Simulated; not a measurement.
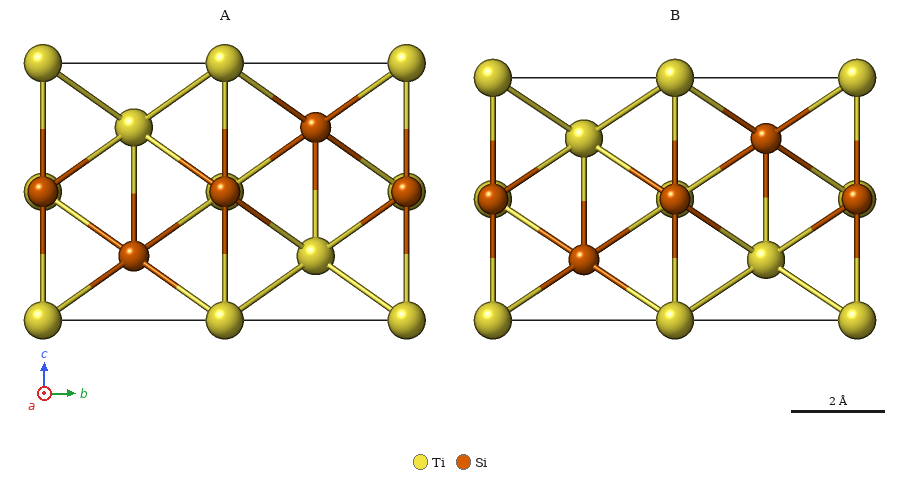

Two geometries of solid TiSi (set up in Imma), drawn at one scale. One is the start of a relaxation, the other its converged end. Style: ball-and-stick. Shown: the conventional cell (2 times the calculation's cell), along the a axis. Lengths and directions refer to the drawn axes.

Method: DFT PBEsol, scalar-relativistic, plane waves, PAW. (plane-wave cutoff 420 eV; k-point mesh 8 × 8 × 8; occupations gaussian; smearing width 0.1 eV; no spin polarisation; cell and atoms relaxed; force threshold 0.015 eV/Å; at most 60 steps)

Which of the two is the end point?

Structure B is the relaxed one. Case: 4 of 8 Ti sites taken by Si, cell and atoms relaxed. The atoms keep their places relative to the cell (all moves are under 0.005 Å). The drawn cell changes as follows: a 5.582 → 5.521 Å (−1.1 %), b 7.895 → 7.905 Å (+0.1 %), c 5.582 → 5.262 Å (−5.7 %); the volume changes by −6.6 %. Some distances before and after: Si–Ti 2.791 → 2.631 Å, Ti–Ti 2.791 → 2.746 Å, Si–Ti 2.791 → 2.746 Å. Among the angles between lasting bonds that change: Ti–Si–Ti 90.0° → 92.0°, Ti–Si–Ti 90.0° → 88.0°. The space group stays Imma (No. 74). Over 3 accepted moves (4 points after the start) the energy falls by 50.4 meV per atom. All forces vanish by symmetry, so only the cell relaxes. The pressure goes from −9.24 to −0.06 GPa. The SCF was repeated once at an unchanged geometry on a basis and grid sized afresh for the cell, which shifted the energy by 0.1 meV per atom at most. Cost: 44 s on 1 thread of AMD EPYC 9R45 96-Core Processor (Zen 5), on a shared host, peak memory 0.7 GiB.
